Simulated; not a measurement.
Consider AlNi3.

```
CELL_PARAMETERS angstrom
2.80189 0.00000 -2.80189
-2.80189 0.00000 -2.80189
0.00000 5.60378 0.00000
ATOMIC_POSITIONS crystal
Al 0.50000 0.50000 0.00000
Al 0.00000 0.00000 0.50000
Ni 0.00000 0.50000 0.28346
Ni 0.50000 0.00000 0.78346
Ni 0.50000 0.50000 0.50000
Ni 0.00000 0.00000 0.00000
Ni 0.50000 0.00000 0.21654
Ni 0.00000 0.50000 0.71654
```

Space group Immm; a cell that goes back to a database of computed crystals (as listed there, or changed since), not necessarily the ambient phase; not relaxed (largest force 1.9 eV/Å); computed pressure about 5 GPa in this cell; computed without spin polarisation.

The calculation used DFT r2SCAN, scalar-relativistic, plane waves, PAW.

Predict the valence pseudo-density and electron localisation function between the atoms.

Answer. Ni–Ni (2.32 Å): ρ is about 0.42 e/Å³ halfway; the ELF is about 0.25 at the midpoint (no localised pair shows between them).
Ni–Ni (2.43 Å): ρ at the midpoint is about 0.4 e/Å³; the ELF is about 0.30 at the midpoint; no localised pair shows between them.
Al–Ni (2.54 Å): ρ at the midpoint is about 0.27 e/Å³; the ELF is about 0.35 at the midpoint.

Metal or insulator at this level of theory?

Answer. It is metallic or semimetallic at this level of theory: no gap opens.

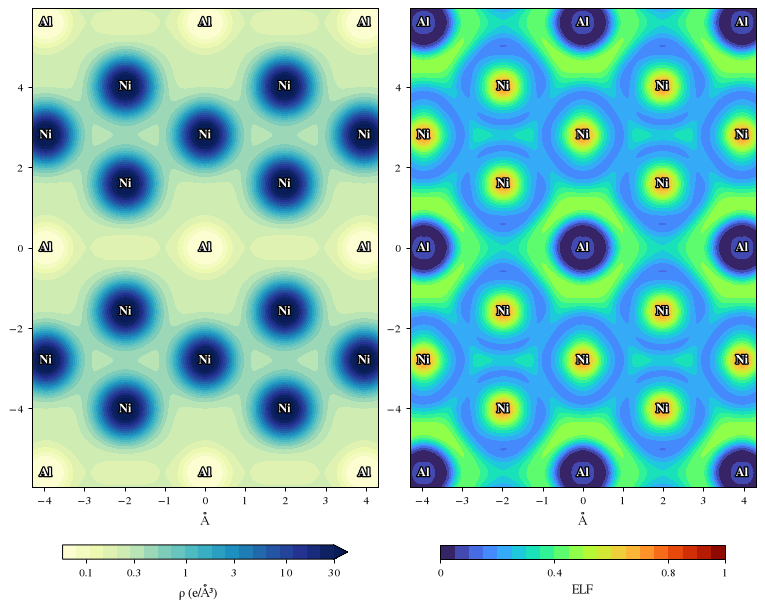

Computed valence pseudo-density and electron localisation function on the (010) plane of the conventional cell, in this order. 

In a PAW calculation such maps are meaningful between the atoms, not at the nuclei.

Run time: the r2SCAN single point behind this (4 atoms in its input) took 56 s of wall time on 2 threads of Arm Neoverse V1, with a peak memory of 0.9 GiB. Launch command: `dft run input.yaml --threads 2 --pin off --max-ram 5120MiB --backend cpu --events-out ev --progress --plain --runs-dir out`. The host was shared with other jobs. The program was a development build.
